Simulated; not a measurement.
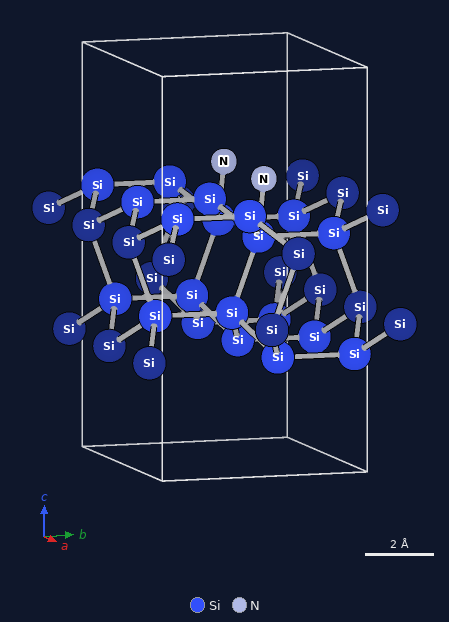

Figure 1. The starting structure (ball-and-stick view of the 2 × 1 repeat of the cell, with the vacuum cut short, seen slightly off an axis; neighbours outside the cell are drawn fainter). An atom can appear more than once, as a periodic image.

# Geometry relaxation of Si8N (part 1 of 2)

System: Si8N (slab, 9 atoms in the cell).
Method: DFT PBE, scalar-relativistic, plane waves, PAW, PAW set soft_1, spin-polarised.

The structure derives from a Materials Project entry. The input holds or restrains some coordinates.

## Output
```
Engine: dft, x86_64-unknown-linux-gnu
Pseudopotentials: kind: paw
Pseudopotential: Si, paw, valence charge 4, recommended cutoff 420 eV (normal), [file]
Pseudopotential: N, paw, valence charge 5, recommended cutoff 420 eV (normal), [file]
Functional definition: PBE
  parameter kappa = 0.804
  parameter beta = 0.06672455060314922
  exchange = pbe_x(kappa = kappa, mu = beta*pi^2/3)
  correlation = pbe_c(beta = beta)
Crystal: 9 atoms, lattice volume = 484.153 Å³
Basis set: ecut = 420 eV, 9523 PW (Γ), exchange–correlation on 54×90×270 points (8 copies of the dense FFT grid, shifted against one another)
Bands: 29, of which v1, the nominal top of the filled ones, is band 19 counted from 1 (18 counted from 0)
Symmetry: 2 space group operations
k-points: 12 of 28 (time reversal used)
Non-local potential: Si, projectors of the file, l = 0: 2, l = 1: 2, l = 2: 1
Non-local potential: N, projectors of the file, l = 0: 2, l = 1: 2, l = 2: 1
PAW form: soft (Blöchl's): semilocal exchange-correlation on the pseudo side does not see the compensation charge
PAW one-centre angular grid: Si, 110 points (default); XC on 64 Gauss nodes
PAW one-centre angular grid: N, 110 points (default); XC on 64 Gauss nodes
Initial density: superposition of atomic densities (neutral atoms: chi_scale 0, normalization atom)
Starting moments: Σ|m| = 3 μB on 1 of 9 sites
Initial wavefunctions: pseudopotential atomic-orbital guess
Functional: x = pbe(κ = 0.804, μ = 0.2195149727645171), c = pbe(β = 0.06672455060314922)
SCF iter   1: F=—  HF=-5463.967688 eV  |F-HF|=—  |Δ(HF+E_count)|=         —  Δρ=3.84e-2 (↑1.58e-2 ↓3.84e-2)  dr2=1.36e1  dr2_m=2.12e0  M=0.912 μB ∫|m|=1.407 μB  β_m=0.30  ethr=3.10e-3  p=-0.000 e·Å  D=-3.15e-7 V/Å  ΔV_dip=0.00 eV  dr2_dipole=1.35e0  V_vac-E_F(+/−)=6.54/6.54 eV  ⟨swp⟩=11.6  Hψ=5468  notcnv=0  defer=6
efield: sawtooth ramp at fractional position 0.8107 (placed from the atoms, in the widest stretch of the axis that holds none; the zero of the levels goes with the place), width 0.0400; the density the first Hamiltonian is built on has a dipole p = -0.000 e·Å; the dipole correction subtracts the counter field D = -3.15e-7 V/Å, which shifts the + side's vacuum level by +0.00 eV against the − side's; the planar-averaged density in the ramp window peaks in size at 7.1e-7 e/Å³
preconditioner: auto → LDOS  [metal: Δε(μ)=0.049 eV  Ē_g=7.721 eV  σ=0.050 eV  W_gap=0.45  n_scr=38 (ndim 8)  ℏωp=10.0 eV  f_vac=0.544  D(μ)=2.74/eV (n_scr^D=8)]
spin=Collinear: LDOS preconditioning applied to the charge; magnetization (m = ρ↑ − ρ↓) channel mixes plain (no charge-response kernel on spin).
SCF iter   2: F=—  HF=-5463.424706 eV  |F-HF|=—  |Δ(HF+E_count)|=   5.43e-1  Δρ=2.59e-2 (↑1.16e-2 ↓2.59e-2)  dr2=4.90e0  dr2_m=1.15e0  M=0.708 μB ∫|m|=1.243 μB  β_m=0.30  ethr=3.10e-3  p=-0.032 e·Å  D=-1.20e-2 V/Å  ΔV_dip=0.24 eV  dr2_dipole=4.30e-1  V_vac-E_F(+/−)=6.22/5.99 eV  ⟨swp⟩=3.2  Hψ=1542  notcnv=0  defer=83  κ⁻¹=1.0e0(r=1)
preconditioner: auto → Resta (q_TF=auto, 1.777 Å⁻¹)  ε∞=2.7  [insulator: Δε(μ)=0.066 eV  Ē_g=7.766 eV  σ=0.050 eV  W_gap=0.63  n_scr=38 (ndim 8)  ℏωp=10.1 eV  f_vac=0.548  D(μ)=3.63/eV (n_scr^D=12)  ε∞_Penn≈2.7  vacuum switching on, ρ_ref=4.4e-3 e/Å³]
spin=Collinear: Resta preconditioning applied to the charge; magnetization (m = ρ↑ − ρ↓) channel mixes plain (no charge-response kernel on spin).
SCF iter   3: F=—  HF=-5463.101706 eV  |F-HF|=—  |Δ(HF+E_count)|=   3.23e-1  Δρ=1.48e-2 (↑1.48e-2 ↓8.88e-3)  dr2=4.99e-1  dr2_m=5.64e-1  M=0.712 μB ∫|m|=1.250 μB  β_m=0.30  ethr=3.10e-3  p=-0.070 e·Å  D=-2.62e-2 V/Å  ΔV_dip=0.52 eV  dr2_dipole=1.58e-2  V_vac-E_F(+/−)=5.65/5.13 eV  ⟨swp⟩=3.1  Hψ=1425  notcnv=0  defer=82  κ⁻¹=1.6e-2(r=2)
SCF iter   4: F=—  HF=-5463.264242 eV  |F-HF|=—  |Δ(HF+E_count)|=   1.63e-1  Δρ=1.08e-2 (↑1.01e-2 ↓1.08e-2)  dr2=1.84e-1  dr2_m=4.57e-1  M=0.415 μB ∫|m|=1.066 μB  β_m=0.30  ethr=1.35e-3  p=-0.067 e·Å  D=-2.52e-2 V/Å  ΔV_dip=0.50 eV  dr2_dipole=3.47e-2  V_vac-E_F(+/−)=5.73/5.23 eV  ⟨swp⟩=2.4  Hψ=1043  notcnv=0  defer=82  κ⁻¹=6.6e-3(r=3)
SCF iter   5: F=—  HF=-5463.399483 eV  |F-HF|=—  |Δ(HF+E_count)|=   1.35e-1  Δρ=8.81e-3 (↑8.81e-3 ↓8.01e-3)  dr2=9.12e-2  dr2_m=3.03e-1  M=0.334 μB ∫|m|=0.955 μB  β_m=0.30  ethr=4.98e-4  p=-0.100 e·Å  D=-3.75e-2 V/Å  ΔV_dip=0.74 eV  dr2_dipole=1.54e-2  V_vac-E_F(+/−)=5.74/5.00 eV  ⟨swp⟩=2.0  Hψ=835  notcnv=0  defer=84  κ⁻¹=3.3e-3(r=4)
SCF iter   6: F=—  HF=-5463.498805 eV  |F-HF|=—  |Δ(HF+E_count)|=   9.93e-2  Δρ=7.54e-3 (↑6.03e-3 ↓7.54e-3)  dr2=4.27e-2  dr2_m=2.03e-1  M=0.295 μB ∫|m|=0.857 μB  β_m=0.30  ethr=2.46e-4  p=-0.098 e·Å  D=-3.66e-2 V/Å  ΔV_dip=0.72 eV  dr2_dipole=5.20e-3  V_vac-E_F(+/−)=5.69/4.97 eV  ⟨swp⟩=2.4  Hψ=1051  notcnv=0  defer=86  κ⁻¹=4.4e-4(r=5)
SCF iter   7: F=—  HF=-5463.558963 eV  |F-HF|=—  |Δ(HF+E_count)|=   6.02e-2  Δρ=6.04e-3 (↑5.23e-3 ↓6.04e-3)  dr2=1.87e-2  dr2_m=1.40e-1  M=0.237 μB ∫|m|=0.765 μB  β_m=0.30  ethr=1.15e-4  p=-0.100 e·Å  D=-3.74e-2 V/Å  ΔV_dip=0.74 eV  dr2_dipole=3.61e-3  V_vac-E_F(+/−)=5.68/4.94 eV  ⟨swp⟩=1.5  Hψ=778  notcnv=0  defer=86  κ⁻¹=2.1e-4(r=6)
SCF iter   8: F=—  HF=-5463.600178 eV  |F-HF|=—  |Δ(HF+E_count)|=   4.12e-2  Δρ=4.88e-3 (↑4.58e-3 ↓4.88e-3)  dr2=5.40e-3  dr2_m=9.90e-2  M=0.177 μB ∫|m|=0.678 μB  β_m=0.30  ethr=5.05e-5  p=-0.104 e·Å  D=-3.87e-2 V/Å  ΔV_dip=0.77 eV  dr2_dipole=1.06e-3  V_vac-E_F(+/−)=5.68/4.91 eV  ⟨swp⟩=1.8  Hψ=962  notcnv=0  defer=86  κ⁻¹=1.7e-5(r=7)
SCF iter   9: F=—  HF=-5463.629359 eV  |F-HF|=—  |Δ(HF+E_count)|=   2.92e-2  Δρ=4.00e-3 (↑4.00e-3 ↓4.00e-3)  dr2=4.21e-4  dr2_m=7.09e-2  M=0.127 μB ∫|m|=0.599 μB  β_m=0.42  ethr=1.46e-5  p=-0.107 e·Å  D=-4.01e-2 V/Å  ΔV_dip=0.79 eV  dr2_dipole=1.94e-6  V_vac-E_F(+/−)=5.67/4.88 eV  ⟨swp⟩=2.0  Hψ=1148  notcnv=0  defer=86
Mixer restart at iter 9: flushing history
spin-set hold released at iteration 9 (site moments contracting): the magnetisation degrees of freedom join the quasi-Newton model from the next iteration; the mixer history was flushed
SCF iter  10: F=—  HF=-5463.656605 eV  |F-HF|=—  |Δ(HF+E_count)|=   2.72e-2  Δρ=3.12e-3 (↑3.10e-3 ↓3.12e-3)  dr2=5.02e-4  dr2_m=4.28e-2  M=0.087 μB ∫|m|=0.510 μB  β_m=0.46  ethr=1.14e-6  p=-0.108 e·Å  D=-4.02e-2 V/Å  ΔV_dip=0.79 eV  dr2_dipole=1.55e-6  V_vac-E_F(+/−)=5.66/4.87 eV  ⟨swp⟩=3.0  Hψ=1524  notcnv=0  defer=86  κ⁻¹=1.0e0(r=1)
density mixer auto → broyden: no gap read (density of states about μ 0.86 of a free-electron gas's, 38 screened modes)
SCF iter  11: F=—  HF=-5463.699558 eV  |F-HF|=—  |Δ(HF+E_count)|=   4.30e-2  Δρ=5.87e-4 (↑5.87e-4 ↓5.41e-4)  dr2=9.87e-4  dr2_m=1.31e-3  M=0.049 μB ∫|m|=0.226 μB  β_m=0.30  ethr=1.14e-6  p=-0.106 e·Å  D=-3.97e-2 V/Å  ΔV_dip=0.78 eV  dr2_dipole=6.13e-5  V_vac-E_F(+/−)=5.60/4.82 eV  ⟨swp⟩=4.6  Hψ=2318  notcnv=0  defer=77  κ⁻¹=1.0e-2(r=2)
SCF iter  12: F=—  HF=-5463.701004 eV  |F-HF|=—  |Δ(HF+E_count)|=   1.45e-3  Δρ=5.16e-4 (↑4.88e-4 ↓5.16e-4)  dr2=7.73e-5  dr2_m=1.11e-3  M=0.049 μB ∫|m|=0.215 μB  β_m=0.30  ethr=1.14e-6  p=-0.108 e·Å  D=-4.03e-2 V/Å  ΔV_dip=0.80 eV  dr2_dipole=1.05e-5  V_vac-E_F(+/−)=5.61/4.81 eV  ⟨swp⟩=2.3  Hψ=1081  notcnv=0  defer=76  κ⁻¹=2.3e-3(r=3)
SCF iter  13: F=—  HF=-5463.703744 eV  |F-HF|=—  |Δ(HF+E_count)|=   2.74e-3  Δρ=4.14e-4 (↑3.35e-4 ↓4.14e-4)  dr2=3.98e-4  dr2_m=6.12e-4  M=0.048 μB ∫|m|=0.184 μB  β_m=0.30  ethr=2.09e-7  p=-0.107 e·Å  D=-3.98e-2 V/Å  ΔV_dip=0.79 eV  dr2_dipole=1.35e-4  V_vac-E_F(+/−)=5.60/4.81 eV  ⟨swp⟩=3.3  Hψ=1370  notcnv=0  defer=76  κ⁻¹=2.2e-3(r=4)
SCF iter  14: F=—  HF=-5463.704899 eV  |F-HF|=—  |Δ(HF+E_count)|=   1.16e-3  Δρ=2.89e-4 (↑2.89e-4 ↓2.84e-4)  dr2=1.05e-4  dr2_m=3.62e-4  M=0.045 μB ∫|m|=0.158 μB  β_m=1.20  ethr=2.09e-7  p=-0.108 e·Å  D=-4.04e-2 V/Å  ΔV_dip=0.80 eV  dr2_dipole=4.14e-5  V_vac-E_F(+/−)=5.61/4.81 eV  ⟨swp⟩=2.6  Hψ=1188  notcnv=0  defer=76  κ⁻¹=1.5e-3(r=5)
SCF iter  15: F=—  HF=-5463.706090 eV  |F-HF|=—  |Δ(HF+E_count)|=   1.19e-3  Δρ=9.23e-5 (↑9.23e-5 ↓9.14e-5)  dr2=1.37e-5  dr2_m=3.47e-5  M=0.031 μB ∫|m|=0.083 μB  β_m=1.20  ethr=2.09e-7  p=-0.108 e·Å  D=-4.02e-2 V/Å  ΔV_dip=0.79 eV  dr2_dipole=1.35e-7  V_vac-E_F(+/−)=5.60/4.81 eV  ⟨swp⟩=3.1  Hψ=1514  notcnv=0  defer=76  κ⁻¹=5.2e-4(r=6)
SCF iter  16: F=—  HF=-5463.706216 eV  |F-HF|=—  |Δ(HF+E_count)|=   1.27e-4  Δρ=4.40e-5 (↑4.40e-5 ↓4.22e-5)  dr2=3.06e-6  dr2_m=7.21e-6  M=0.019 μB ∫|m|=0.052 μB  β_m=1.20  ethr=3.70e-8  p=-0.107 e·Å  D=-4.02e-2 V/Å  ΔV_dip=0.79 eV  dr2_dipole=4.41e-8  V_vac-E_F(+/−)=5.60/4.81 eV  ⟨swp⟩=26.2  Hψ=9465  notcnv=0  κ⁻¹=8.3e-5(r=7)
SCF iter  17: F=—  HF=-5463.706297 eV  |F-HF|=—  |Δ(HF+E_count)|=   8.04e-5  Δρ=2.24e-5 (↑2.17e-5 ↓2.24e-5)  dr2=5.24e-7  dr2_m=2.02e-6  M=0.010 μB ∫|m|=0.029 μB  β_m=1.20  ethr=8.28e-9  p=-0.107 e·Å  D=-4.01e-2 V/Å  ΔV_dip=0.79 eV  dr2_dipole=2.10e-9  V_vac-E_F(+/−)=5.60/4.81 eV  ⟨swp⟩=17.7  Hψ=7891  notcnv=0  κ⁻¹=1.3e-5(r=8)
SCF iter  18: F=—  HF=-5463.706323 eV  |F-HF|=—  |Δ(HF+E_count)|=   2.59e-5  Δρ=7.56e-6 (↑7.18e-6 ↓7.56e-6)  dr2=6.89e-8  dr2_m=2.25e-7  M=0.003 μB ∫|m|=0.009 μB  β_m=0.83  ethr=1.42e-9  p=-0.107 e·Å  D=-4.01e-2 V/Å  ΔV_dip=0.79 eV  dr2_dipole=5.00e-9  V_vac-E_F(+/−)=5.60/4.81 eV  ⟨swp⟩=17.4  Hψ=7757  notcnv=0  κ⁻¹=3.9e-6(r=8)
SCF iter  19: F=—  HF=-5463.706324 eV  |F-HF|=—  |Δ(HF+E_count)|=   1.08e-6  Δρ=2.81e-6 (↑2.60e-6 ↓2.81e-6)  dr2=2.79e-8  dr2_m=2.32e-8  M=0.001 μB ∫|m|=0.002 μB  β_m=1.20  ethr=1.86e-10  p=-0.107 e·Å  D=-4.01e-2 V/Å  ΔV_dip=0.79 eV  dr2_dipole=1.21e-9  V_vac-E_F(+/−)=5.60/4.81 eV  ⟨swp⟩=15.2  Hψ=6427  notcnv=0  κ⁻¹=1.2e-5(r=8)
SCF iter  20: F=-5463.706324 eV  HF=-5463.706324 eV  |F-HF|=2.10e-8  |Δ(HF+E_count)|=   7.04e-8  Δρ=8.98e-7 (↑8.98e-7 ↓8.78e-7)  dr2=2.41e-9  dr2_m=2.78e-9  M=0.000 μB ∫|m|=0.001 μB  ethr=7.55e-11  p=-0.107 e·Å  D=-4.01e-2 V/Å  ΔV_dip=0.79 eV  dr2_dipole=4.28e-13  V_vac-E_F(+/−)=5.60/4.81 eV  ⟨swp⟩=12.2  Hψ=5352  notcnv=0
WARN: the starting moments were not kept: the SCF closed with an absolute magnetisation of 6.0e-4 μB, where they sum to 3 μB in size (1 site). That is at most 0.1 of that sum. Measured as dr2_m measures the in/out step, that magnetisation stands 2.9e-8 eV from none, at or under the dr2_threshold of 1.6e-5 eV: it is no larger than a step whose dr2_m would equal this threshold. The system may hold no moment; this SCF shows only that its start led to no more than that. To try another start: raise the starting moments (crystal.atoms[].spin, magnetization.per_species, magnetization.initial_magnetization, or on a non-collinear deck that types none of these the spinor_matrix: blocks that start its atoms; where the total moment is fixed, keep their sum and leave initial_magnetization as it is; typed ones take the place of any that the run laid by itself, positive ones on a crystal's lanthanoids without a Hubbard term where scf.initial_density.shell_occupations: [] is typed) or, if the notice of its spin-set hold's release reads "site moments contracting" or "site moments show no strong build", lengthen the hold (scf.mixing.spin_hold: { on: { confirm: 4 } }). Each may lead to a state that holds a moment. A second SCF, from the converged charge density, with the starting moments and any scf.initial_density.shell_occupations laid on it anew, would have followed, and was not run: the deck does not ask for one (magnetization.retry_lost_moments is false, the default). To let it run, set magnetization.retry_lost_moments: true and run the deck again, where that key's refused combinations let it; where memory then withholds it, that run's warning says so.
SCF 1 converged in 20 iterations: F = -5463.706324 eV  dr2 = 2.41e-9
  greatest PAW one-centre occupation: 0.836 electrons in one spin orbital (limit 2), on the N atom at site 8 (counted from 0), in its partial waves of l = 0
relax step   1: F+E_penalty+E_count = -5463.70632365 eV  Δ(F+E_penalty+E_count) = +0.000e0 eV  max|allowed force component| = 1.408e-2 eV/Å  Δτ_max = 0.0000 Å  (20 SCF iters, dr2 threshold 1.56e-5 eV, accepted)
Initial density: handed on by an earlier stage of this run
Starting moments: Σ|m| = 3 μB on 1 of 9 sites; this step starts from the density that it was given
Initial wavefunctions: those handed on with the density
iter 1 solved again at ethr=6.49e-12 eV; its pass at ethr=3.10e-3 eV (dr2=2.40e-9 eV) is discarded
SCF iter   1: F=—  HF=-5463.706324 eV  |F-HF|=—  |Δ(HF+E_count)|=         —  Δρ=8.98e-7 (↑8.98e-7 ↓8.78e-7)  dr2=2.41e-9  dr2_m=2.78e-9  M=0.000 μB ∫|m|=0.001 μB  β_m=0.59  ethr=6.49e-12  p=-0.107 e·Å  D=-4.01e-2 V/Å  ΔV_dip=0.79 eV  dr2_dipole=4.09e-13  V_vac-E_F(+/−)=5.60/4.81 eV  ⟨swp⟩=1.0  Hψ=1968  notcnv=0
efield: sawtooth ramp at fractional position 0.8107 (handed on by an earlier solve), width 0.0400; the density the first Hamiltonian is built on has a dipole p = -0.107 e·Å; the dipole correction subtracts the counter field D = -4.01e-2 V/Å, which shifts the + side's vacuum level by +0.79 eV against the − side's; the planar-averaged density in the ramp window peaks in size at 8.8e-7 e/Å³
preconditioner: auto → Resta (q_TF=auto, 1.777 Å⁻¹)  ε∞=2.7  [insulator: Δε(μ)=0.174 eV  Ē_g=7.843 eV  σ=0.050 eV  W_gap=0.79  n_scr=38 (ndim 8)  ℏωp=10.3 eV  f_vac=0.560  D(μ)=2.97/eV (n_scr^D=12)  ε∞_Penn≈2.7  vacuum switching on, ρ_ref=4.5e-3 e/Å³]
spin=Collinear: Resta preconditioning applied to the charge; magnetization (m = ρ↑ − ρ↓) channel mixes plain (no charge-response kernel on spin).
SCF iter   2: F=—  HF=-5463.706324 eV  |F-HF|=—  |Δ(HF+E_count)|=   7.94e-9  Δρ=8.21e-7 (↑8.21e-7 ↓7.66e-7)  dr2=1.21e-9  dr2_m=2.45e-9  M=0.000 μB ∫|m|=0.001 μB  β_m=0.54  ethr=6.49e-12  p=-0.107 e·Å  D=-4.01e-2 V/Å  ΔV_dip=0.79 eV  dr2_dipole=1.20e-12  V_vac-E_F(+/−)=5.60/4.81 eV  ⟨swp⟩=7.0  Hψ=4311  notcnv=0  κ⁻¹=1.0e0(r=1)
density mixer auto → broyden: gapped, with many states about μ (density of states about μ 0.85 of a free-electron gas's, 38 screened modes)
iter 3 did not close the SCF: its close was put off for a magnetic moment that had not settled (scf_convergence_deferred on its scf_iter line)
SCF iter   3: F=-5463.706324 eV  HF=-5463.706324 eV  |F-HF|=5.36e-9  |Δ(HF+E_count)|=   2.95e-9  Δρ=6.65e-7 (↑6.36e-7 ↓6.65e-7)  dr2=3.15e-10  dr2_m=1.82e-9  M=0.000 μB ∫|m|=0.000 μB  β_m=0.30  ethr=3.28e-12  p=-0.107 e·Å  D=-4.01e-2 V/Å  ΔV_dip=0.79 eV  dr2_dipole=4.53e-12  V_vac-E_F(+/−)=5.60/4.81 eV  ⟨swp⟩=9.1  Hψ=4158  notcnv=0  κ⁻¹=1.8e-1(r=2)
iter 4 did not close the SCF: its close was put off for a magnetic moment that had not settled (scf_convergence_deferred on its scf_iter line)
SCF iter   4: F=-5463.706324 eV  HF=-5463.706324 eV  |F-HF|=1.75e-9  |Δ(HF+E_count)|=   7.90e-9  Δρ=5.45e-7 (↑5.45e-7 ↓5.24e-7)  dr2=2.05e-10  dr2_m=1.26e-9  M=-0.000 μB ∫|m|=0.000 μB  β_m=1.20  ethr=1.00e-12  p=-0.107 e·Å  D=-4.01e-2 V/Å  ΔV_dip=0.79 eV  dr2_dipole=6.59e-11  V_vac-E_F(+/−)=5.60/4.81 eV  ⟨swp⟩=5.9  Hψ=4282  notcnv=0  κ⁻¹=1.0e-1(r=3)
iter 5 did not close the SCF: its close was put off for a magnetic moment that had not settled (scf_convergence_deferred on its scf_iter line)
SCF iter   5: F=-5463.706324 eV  HF=-5463.706324 eV  |F-HF|=1.26e-9  |Δ(HF+E_count)|=   4.72e-9  Δρ=2.19e-7 (↑2.19e-7 ↓1.60e-7)  dr2=7.09e-10  dr2_m=1.41e-10  M=-0.000 μB ∫|m|=0.000 μB  β_m=1.20  ethr=1.00e-12  p=-0.107 e·Å  D=-4.01e-2 V/Å  ΔV_dip=0.79 eV  dr2_dipole=2.73e-10  V_vac-E_F(+/−)=5.60/4.81 eV  ⟨swp⟩=5.9  Hψ=4244  notcnv=0  κ⁻¹=4.3e-2(r=4)
SCF iter   6: F=-5463.706324 eV  HF=-5463.706324 eV  |F-HF|=2.42e-10  |Δ(HF+E_count)|=  1.92e-10  Δρ=7.67e-8 (↑7.67e-8 ↓7.28e-8)  dr2=2.04e-11  dr2_m=2.31e-11  M=-0.000 μB ∫|m|=0.000 μB  ethr=1.00e-12  p=-0.107 e·Å  D=-4.01e-2 V/Å  ΔV_dip=0.79 eV  dr2_dipole=4.80e-12  V_vac-E_F(+/−)=5.60/4.81 eV  ⟨swp⟩=6.0  Hψ=3804  notcnv=0
the starting moments were not kept: the SCF closed with an absolute magnetisation of 7.3e-5 μB, where they sum to 3 μB in size (1 site). That is at most 0.1 of that sum. Measured as dr2_m measures the in/out step, that magnetisation stands 2.5e-10 eV from none, at or under the dr2_threshold of 1.0e-7 eV: it is no larger than a step whose dr2_m would equal this threshold.
SCF 2 converged in 6 iterations: F = -5463.706324 eV  dr2 = 2.04e-11
relax step   2: F+E_penalty+E_count = -5463.70632368 eV  Δ(F+E_penalty+E_count) = -2.853e-8 eV  max|allowed force component| = 1.407e-2 eV/Å  Δτ_max = 0.0000 Å  (6 SCF iters, accepted)
```

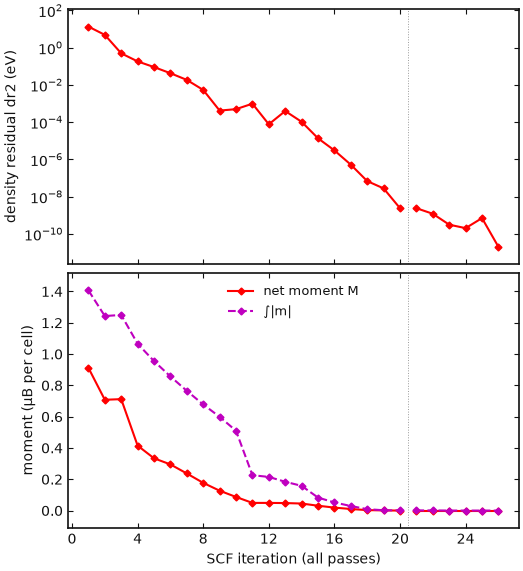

Figure 2. Convergence of the self-consistent field: density residual dr2 and magnetic moment against the SCF iteration. The dotted lines part the SCF passes of the relaxation: geometry steps, rejected trials and re-solves on a re-selected basis. The passes take 20 and 6 iterations. The net moment goes from 0.9 to 0.0 μB per cell, and ∫|m| falls to zero.

Time and hardware: the PBE relaxation behind this (9 atoms in its input) took 34 s (wall time) on 2 threads of Intel Xeon 6975P-C (Granite Rapids), with a peak memory of 0.79 GiB. The command was `dft run input.yaml --threads 2 --pin off --max-ram 6144MiB --backend cpu --events-out ev --progress --plain --runs-dir out`. The host was shared with other jobs. The program was a development build.
